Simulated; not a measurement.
## Field-gradient calculation, with input and output: Y₂Ti₂O₇ (part 2 of 2)

Continued. System: Y₂Ti₂O₇ (Fd-3m, 22 atoms in the cell). Method: DFT, PBE, plane-wave PAW, default files, with spin-orbit coupling; cutoff 420 eV, 4×4×4 k-mesh, Fermi–Dirac smearing of 0.02 eV. The structure derives from a Materials Project entry. It belongs to a series of runs on one base structure; here: spin-orbit coupling.

Geometry of the input (Å; fractional positions):
```
0.0000  5.0509  5.0509
5.0509  0.0000  5.0509
5.0509  5.0509  0.0000
Y  0.1250  0.1250  0.6250
Y  0.1250  0.6250  0.1250
Y  0.6250  0.1250  0.1250
Y  0.1250  0.1250  0.1250
Ti 0.6250  0.6250  0.1250
Ti 0.6250  0.1250  0.6250
Ti 0.1250  0.6250  0.6250
Ti 0.6250  0.6250  0.6250
O  0.2500  0.2500  0.2500
O  0.0000  0.0000  0.0000
O  0.5451  0.9549  0.5451
O  0.2951  0.7049  0.2951
O  0.5451  0.5451  0.9549
O  0.9549  0.5451  0.5451
O  0.5451  0.9549  0.9549
O  0.9549  0.9549  0.5451
O  0.9549  0.5451  0.9549
O  0.7049  0.2951  0.2951
O  0.2951  0.7049  0.7049
O  0.7049  0.2951  0.7049
O  0.2951  0.2951  0.7049
O  0.7049  0.7049  0.2951
```

**Output, continued**
```
  k-point 0: bands = ["-46.6594", "-46.6594", "-46.6507", "-46.6507", "-46.6507", "-46.6507", "-46.6507", "-46.6507", "-30.7413", "-30.7413", "-30.6744", "-30.6744", "-30.6744", "-30.6744", "-30.6744", "-30.6744", "-23.3890", "-23.3890", "-23.3890", "-23.3890", "-23.3649", "-23.3649", "-23.3224", "-23.3224", "-22.7560", "-22.7560", "-22.7560", "-22.7560", "-22.7535", "-22.7535", "-22.7451", "-22.7451", "-22.6713", "-22.6713", "-22.6713", "-22.6713", "-22.6520", "-22.6520", "-22.6520", "-22.6520",
      "-12.6297", "-12.6297", "-11.9027", "-11.9027", "-11.9027", "-11.9027", "-11.6828", "-11.6828", "-10.9409", "-10.9409", "-10.6402", "-10.6402", "-10.6402", "-10.6402", "-10.5926", "-10.5926", "-10.2673", "-10.2673", "-10.2673", "-10.2673", "-10.1825", "-10.1825", "-10.1825", "-10.1825", "-7.7952", "-7.7952", "-7.5319", "-7.5319", "-7.0204", "-7.0204", "-7.0204", "-7.0204", "-7.0204", "-7.0204", "-6.6334", "-6.6334", "-6.6334", "-6.6334", "-6.0565", "-6.0565",
      "-6.0565", "-6.0565", "-6.0307", "-6.0307", "-6.0002", "-6.0002", "-6.0002", "-6.0002", "-5.9660", "-5.9660", "-5.0908", "-5.0908", "4.8564", "4.8564", "4.8570", "4.8570", "4.8570", "4.8570", "5.2923", "5.2923", "5.2960", "5.2960", "5.2960", "5.2960", "5.6837", "5.6837", "5.9446", "5.9446", "5.9468", "5.9468", "5.9468", "5.9468", "6.1481", "6.1481", "6.1540", "6.1540", "6.1540", "6.1540", "6.8664", "6.8664",
      "6.8664", "6.8664", "6.9047", "6.9047", "7.0725", "7.0725", "7.0947", "7.0947", "7.0947", "7.0947", "7.3248", "7.3248", "7.3248", "7.3248", "7.3508", "7.3508", "8.0932", "8.0932", "8.0932", "8.0932", "8.0959", "8.0959", "8.2772", "8.2772", "8.2772", "8.2772", "8.2936", "8.2936", "8.2942", "8.2942", "8.2977", "8.2977", "8.2977", "8.2977", "8.4237", "8.4237", "8.4237", "8.4237", "8.4237", "8.4237",
      "8.6534", "8.6534", "8.6534", "8.6534", "8.7713", "8.7713", "8.8125", "8.8125", "8.8125", "8.8125", "9.5884", "9.5884", "9.6338", "9.6338", "9.6338", "9.6338", "12.4896", "12.4896", "12.4896", "12.4896", "12.6559", "12.6559", "12.6638", "12.6638", "12.6873", "12.6873", "12.6873", "12.6873", "12.9515", "12.9515", "12.9515", "12.9515", "12.9590", "12.9590", "13.6226", "13.6226", "13.6226", "13.6226", "13.6318", "13.6318",
      "14.3692", "14.3692", "14.3692", "14.3692", "14.8444", "14.8444", "14.8529", "14.8529", "14.8529", "14.8529", "15.4891", "15.4891", "15.4891", "15.4891", "15.4933", "15.4933", "15.7576", "15.7576", "15.7576", "15.7576"]
  k-point 1: bands = ["-46.6585", "-46.6585", "-46.6516", "-46.6516", "-46.6507", "-46.6507", "-46.6507", "-46.6507", "-30.7344", "-30.7344", "-30.6815", "-30.6815", "-30.6744", "-30.6744", "-30.6744", "-30.6744", "-23.3883", "-23.3883", "-23.3819", "-23.3819", "-23.3640", "-23.3640", "-23.3277", "-23.3277", "-22.7553", "-22.7553", "-22.7506", "-22.7506", "-22.7441", "-22.7441", "-22.7372", "-22.7372", "-22.6815", "-22.6815", "-22.6733", "-22.6733", "-22.6645", "-22.6645", "-22.6545", "-22.6545",
      "-12.5320", "-12.5320", "-11.9165", "-11.9165", "-11.9035", "-11.9035", "-11.7185", "-11.7185", "-10.9528", "-10.9528", "-10.6800", "-10.6800", "-10.6334", "-10.6334", "-10.5957", "-10.5957", "-10.3629", "-10.3629", "-10.3175", "-10.3175", "-10.2409", "-10.2409", "-10.2018", "-10.2018", "-7.5800", "-7.5800", "-7.2271", "-7.2271", "-7.0031", "-7.0031", "-6.8939", "-6.8939", "-6.8916", "-6.8916", "-6.5717", "-6.5717", "-6.5710", "-6.5710", "-6.1651", "-6.1651",
      "-6.1632", "-6.1632", "-6.1335", "-6.1335", "-6.0938", "-6.0938", "-6.0686", "-6.0686", "-6.0495", "-6.0495", "-5.3120", "-5.3120", "5.0877", "5.0877", "5.0896", "5.0896", "5.1046", "5.1046", "5.4315", "5.4315", "5.4340", "5.4340", "5.5468", "5.5468", "5.8350", "5.8350", "5.8920", "5.8920", "5.8945", "5.8945", "5.9839", "5.9839", "6.1066", "6.1066", "6.1910", "6.1910", "6.1982", "6.1982", "6.5652", "6.5652",
      "6.5677", "6.5677", "6.9220", "6.9220", "7.0105", "7.0105", "7.0182", "7.0182", "7.0287", "7.0287", "7.2283", "7.2283", "7.5091", "7.5091", "7.5416", "7.5416", "7.7154", "7.7154", "7.7560", "7.7560", "7.7656", "7.7656", "7.9994", "7.9994", "8.0133", "8.0133", "8.1796", "8.1796", "8.2179", "8.2179", "8.2191", "8.2191", "8.2223", "8.2223", "8.4549", "8.4549", "8.6129", "8.6129", "8.6342", "8.6342",
      "8.6960", "8.6960", "8.7043", "8.7043", "8.9657", "8.9657", "8.9969", "8.9969", "9.0047", "9.0047", "9.1483", "9.1483", "9.3908", "9.3908", "9.4202", "9.4202", "12.6396", "12.6396", "12.6539", "12.6539", "12.7656", "12.7656", "12.8447", "12.8447", "12.8516", "12.8516", "12.8591", "12.8591", "12.8896", "12.8896", "13.0630", "13.0630", "13.0732", "13.0732", "13.6295", "13.6295", "13.6365", "13.6365", "13.6970", "13.6970",
      "14.5858", "14.5858", "14.5860", "14.5860", "14.7947", "14.7947", "14.9800", "14.9800", "14.9916", "14.9916", "15.5072", "15.5072", "15.5296", "15.5296", "15.5335", "15.5335", "15.7802", "15.7802", "15.7915", "15.7915"]
  k-point 2: bands = ["-46.6572", "-46.6572", "-46.6529", "-46.6529", "-46.6507", "-46.6507", "-46.6507", "-46.6507", "-30.7248", "-30.7248", "-30.6913", "-30.6913", "-30.6745", "-30.6745", "-30.6745", "-30.6745", "-23.3877", "-23.3877", "-23.3726", "-23.3726", "-23.3632", "-23.3632", "-23.3349", "-23.3349", "-22.7553", "-22.7553", "-22.7506", "-22.7506", "-22.7218", "-22.7218", "-22.7156", "-22.7156", "-22.7032", "-22.7032", "-22.6918", "-22.6918", "-22.6706", "-22.6706", "-22.6558", "-22.6558",
      "-12.3991", "-12.3991", "-11.9561", "-11.9561", "-11.9044", "-11.9044", "-11.7662", "-11.7662", "-10.9692", "-10.9692", "-10.7579", "-10.7579", "-10.6548", "-10.6548", "-10.5052", "-10.5052", "-10.4486", "-10.4486", "-10.4229", "-10.4229", "-10.2595", "-10.2595", "-10.2114", "-10.2114", "-7.2344", "-7.2344", "-7.1380", "-7.1380", "-6.8245", "-6.8245", "-6.6914", "-6.6914", "-6.6821", "-6.6821", "-6.5215", "-6.5215", "-6.5192", "-6.5192", "-6.3118", "-6.3118",
      "-6.3030", "-6.3030", "-6.2751", "-6.2751", "-6.1928", "-6.1928", "-6.1607", "-6.1607", "-6.1360", "-6.1360", "-5.6246", "-5.6246", "5.3446", "5.3446", "5.3483", "5.3483", "5.3831", "5.3831", "5.7124", "5.7124", "5.7204", "5.7204", "5.8778", "5.8778", "5.8789", "5.8789", "5.9093", "5.9093", "6.0027", "6.0027", "6.0260", "6.0260", "6.0495", "6.0495", "6.0569", "6.0569", "6.0915", "6.0915", "6.5395", "6.5395",
      "6.5416", "6.5416", "6.7007", "6.7007", "6.7060", "6.7060", "6.9222", "6.9222", "6.9637", "6.9637", "7.2236", "7.2236", "7.2789", "7.2789", "7.3700", "7.3700", "7.4128", "7.4128", "7.6755", "7.6755", "7.6767", "7.6767", "7.8128", "7.8128", "7.9679", "7.9679", "7.9825", "7.9825", "8.0919", "8.0919", "8.0925", "8.0925", "8.1098", "8.1098", "8.4629", "8.4629", "8.5033", "8.5033", "8.5220", "8.5220",
      "8.8894", "8.8894", "8.8958", "8.8958", "8.9036", "8.9036", "9.1060", "9.1060", "9.1544", "9.1544", "9.1622", "9.1622", "9.2473", "9.2473", "9.2753", "9.2753", "12.6774", "12.6774", "12.6968", "12.6968", "12.8152", "12.8152", "12.8518", "12.8518", "12.9892", "12.9892", "13.0777", "13.0777", "13.0945", "13.0945", "13.1660", "13.1660", "13.1779", "13.1779", "13.6435", "13.6435", "13.6557", "13.6557", "13.7540", "13.7540",
      "14.7528", "14.7528", "14.8931", "14.8931", "14.9028", "14.9028", "15.2150", "15.2150", "15.2305", "15.2305", "15.4914", "15.4914", "15.5152", "15.5152", "15.6088", "15.6088", "15.6309", "15.6309", "15.6562", "15.6562"]
  k-point 7: bands = ["-46.6550", "-46.6550", "-46.6550", "-46.6550", "-46.6507", "-46.6507", "-46.6507", "-46.6507", "-30.7081", "-30.7081", "-30.7081", "-30.7081", "-30.6745", "-30.6745", "-30.6744", "-30.6744", "-23.3834", "-23.3834", "-23.3743", "-23.3743", "-23.3546", "-23.3546", "-23.3438", "-23.3438", "-22.7523", "-22.7523", "-22.7312", "-22.7312", "-22.7297", "-22.7297", "-22.7210", "-22.7210", "-22.6928", "-22.6928", "-22.6861", "-22.6861", "-22.6857", "-22.6857", "-22.6682", "-22.6682",
      "-12.1959", "-12.1959", "-12.1379", "-12.1379", "-11.8574", "-11.8574", "-11.8061", "-11.8061", "-10.9655", "-10.9655", "-10.8803", "-10.8803", "-10.5813", "-10.5813", "-10.5408", "-10.5408", "-10.4177", "-10.4177", "-10.3787", "-10.3787", "-10.3538", "-10.3538", "-10.2658", "-10.2658", "-6.9392", "-6.9392", "-6.8982", "-6.8982", "-6.7629", "-6.7629", "-6.7489", "-6.7489", "-6.4719", "-6.4719", "-6.4564", "-6.4564", "-6.4101", "-6.4101", "-6.3571", "-6.3571",
      "-6.3240", "-6.3240", "-6.3195", "-6.3195", "-6.2764", "-6.2764", "-6.2697", "-6.2697", "-6.1674", "-6.1674", "-6.1471", "-6.1471", "5.5460", "5.5460", "5.5497", "5.5497", "5.6998", "5.6998", "5.7023", "5.7023", "5.7166", "5.7166", "5.7241", "5.7241", "6.1263", "6.1263", "6.1387", "6.1387", "6.1586", "6.1586", "6.1603", "6.1603", "6.1800", "6.1800", "6.1822", "6.1822", "6.3951", "6.3951", "6.4093", "6.4093",
      "6.5725", "6.5725", "6.5834", "6.5834", "6.7448", "6.7448", "6.7521", "6.7521", "6.7645", "6.7645", "6.7724", "6.7724", "6.9905", "6.9905", "6.9944", "6.9944", "7.3516", "7.3516", "7.3570", "7.3570", "7.7823", "7.7823", "7.7854", "7.7854", "7.7975", "7.7975", "7.8117", "7.8117", "7.9545", "7.9545", "7.9586", "7.9586", "8.4291", "8.4291", "8.4301", "8.4301", "8.5229", "8.5229", "8.5294", "8.5294",
      "8.8106", "8.8106", "8.8186", "8.8186", "8.9348", "8.9348", "8.9379", "8.9379", "9.1122", "9.1122", "9.1210", "9.1210", "9.4042", "9.4042", "9.4102", "9.4102", "12.7593", "12.7593", "12.7695", "12.7695", "12.9251", "12.9251", "12.9307", "12.9307", "12.9965", "12.9965", "13.0165", "13.0165", "13.2072", "13.2072", "13.2139", "13.2139", "13.5193", "13.5193", "13.5326", "13.5326", "13.7181", "13.7181", "13.7240", "13.7240",
      "14.8216", "14.8216", "14.8356", "14.8356", "15.0995", "15.0995", "15.1146", "15.1146", "15.6241", "15.6241", "15.6302", "15.6302", "15.6618", "15.6618", "15.6688", "15.6688", "15.6781", "15.6781", "15.6830", "15.6830"]
--- Löwdin populations: 22 sites ---
  site symbol       q [e]
     0      Y      9.8383
     1      Y      9.8383
     2      Y      9.8383
     3      Y      9.8383
     4     Ti     10.6313
     5     Ti     10.6313
     6     Ti     10.6313
     7     Ti     10.6313
     8      O      6.6518
     9      O      6.6518
    10      O      6.6855
    11      O      6.6855
    12      O      6.6855
    13      O      6.6855
    14      O      6.6855
    15      O      6.6855
    16      O      6.6855
    17      O      6.6855
    18      O      6.6855
    19      O      6.6855
    20      O      6.6855
    21      O      6.6855
  spilling = 0.003363 (of n_electrons = 176.000000)
```

**File populations.tsv**
```
# site	symbol	l	j	q
# orbitals = lowdin
# n_electrons = 176.000000
# spilling = 0.003363
0	Y	0_4S	0.5	1.961640
0	Y	0_5S	0.5	0.343734
0	Y	1_4P	0.5	1.993147
0	Y	1_4P	1.5	3.985008
0	Y	2_4D	1.5	0.621859
0	Y	2_4D	2.5	0.932912
1	Y	0_4S	0.5	1.961640
1	Y	0_5S	0.5	0.343734
1	Y	1_4P	0.5	1.993147
1	Y	1_4P	1.5	3.985008
1	Y	2_4D	1.5	0.621859
1	Y	2_4D	2.5	0.932912
2	Y	0_4S	0.5	1.961640
2	Y	0_5S	0.5	0.343734
2	Y	1_4P	0.5	1.993147
2	Y	1_4P	1.5	3.985008
2	Y	2_4D	1.5	0.621859
2	Y	2_4D	2.5	0.932912
3	Y	0_4S	0.5	1.961640
3	Y	0_5S	0.5	0.343734
3	Y	1_4P	0.5	1.993147
3	Y	1_4P	1.5	3.985008
3	Y	2_4D	1.5	0.621859
3	Y	2_4D	2.5	0.932912
4	Ti	0_3S	0.5	1.916523
4	Ti	0_4S	0.5	0.450451
4	Ti	1_3P	0.5	1.995942
4	Ti	1_3P	1.5	3.991637
4	Ti	2_3D	1.5	0.914944
4	Ti	2_3D	2.5	1.361821
5	Ti	0_3S	0.5	1.916523
5	Ti	0_4S	0.5	0.450451
5	Ti	1_3P	0.5	1.995942
5	Ti	1_3P	1.5	3.991637
5	Ti	2_3D	1.5	0.914944
5	Ti	2_3D	2.5	1.361821
6	Ti	0_3S	0.5	1.916523
6	Ti	0_4S	0.5	0.450451
6	Ti	1_3P	0.5	1.995942
6	Ti	1_3P	1.5	3.991637
6	Ti	2_3D	1.5	0.914944
6	Ti	2_3D	2.5	1.361821
7	Ti	0_3S	0.5	1.916523
7	Ti	0_4S	0.5	0.450451
7	Ti	1_3P	0.5	1.995942
7	Ti	1_3P	1.5	3.991637
7	Ti	2_3D	1.5	0.914944
7	Ti	2_3D	2.5	1.361821
8	O	0_2S	0.5	1.667956
8	O	1_2P	0.5	1.663786
8	O	1_2P	1.5	3.320041
9	O	0_2S	0.5	1.667956
9	O	1_2P	0.5	1.663786
9	O	1_2P	1.5	3.320041
10	O	0_2S	0.5	1.740560
10	O	1_2P	0.5	1.650405
10	O	1_2P	1.5	3.294535
11	O	0_2S	0.5	1.740560
11	O	1_2P	0.5	1.650405
11	O	1_2P	1.5	3.294535
12	O	0_2S	0.5	1.740560
12	O	1_2P	0.5	1.650405
12	O	1_2P	1.5	3.294535
13	O	0_2S	0.5	1.740560
13	O	1_2P	0.5	1.650405
13	O	1_2P	1.5	3.294535
14	O	0_2S	0.5	1.740560
14	O	1_2P	0.5	1.650405
14	O	1_2P	1.5	3.294535
15	O	0_2S	0.5	1.740560
15	O	1_2P	0.5	1.650405
15	O	1_2P	1.5	3.294535
16	O	0_2S	0.5	1.740560
16	O	1_2P	0.5	1.650405
16	O	1_2P	1.5	3.294535
17	O	0_2S	0.5	1.740560
17	O	1_2P	0.5	1.650405
17	O	1_2P	1.5	3.294535
18	O	0_2S	0.5	1.740560
18	O	1_2P	0.5	1.650405
18	O	1_2P	1.5	3.294535
19	O	0_2S	0.5	1.740560
19	O	1_2P	0.5	1.650405
19	O	1_2P	1.5	3.294535
20	O	0_2S	0.5	1.740560
20	O	1_2P	0.5	1.650405
20	O	1_2P	1.5	3.294535
21	O	0_2S	0.5	1.740560
21	O	1_2P	0.5	1.650405
21	O	1_2P	1.5	3.294535
```

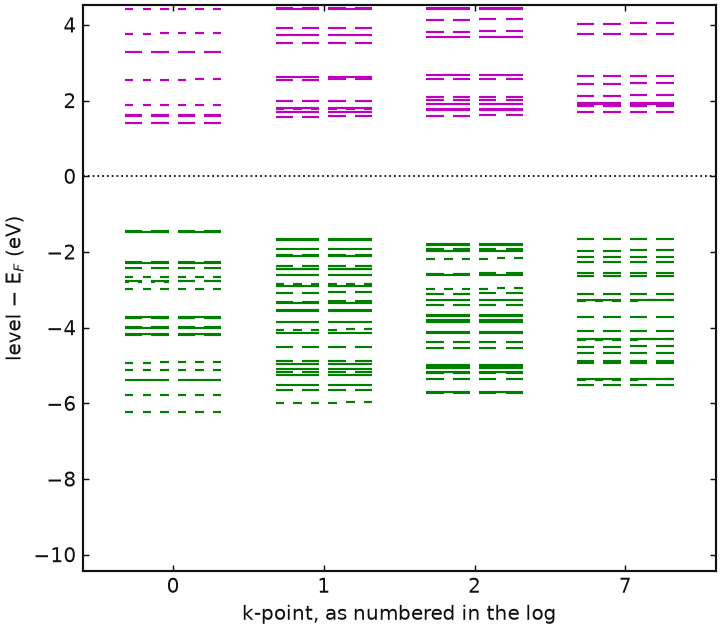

Fig. 1: Kohn–Sham levels near the Fermi level (dotted) at the few k-points that the log prints; levels within 0.02 eV of each other stand side by side. Among these points the highest filled and lowest empty levels are 2.86 eV apart, which is the gap on the mesh.

Time and hardware: the run behind this (22 atoms in its input) took 93 s of wall time on one thread of AMD EPYC 9R45 (Zen 5). The command was `dft run input.yaml --threads 1 --pin off --max-ram 2560MiB --backend cpu --events-out ev --progress --plain --runs-dir out`. The host was shared, and the program was a development build.
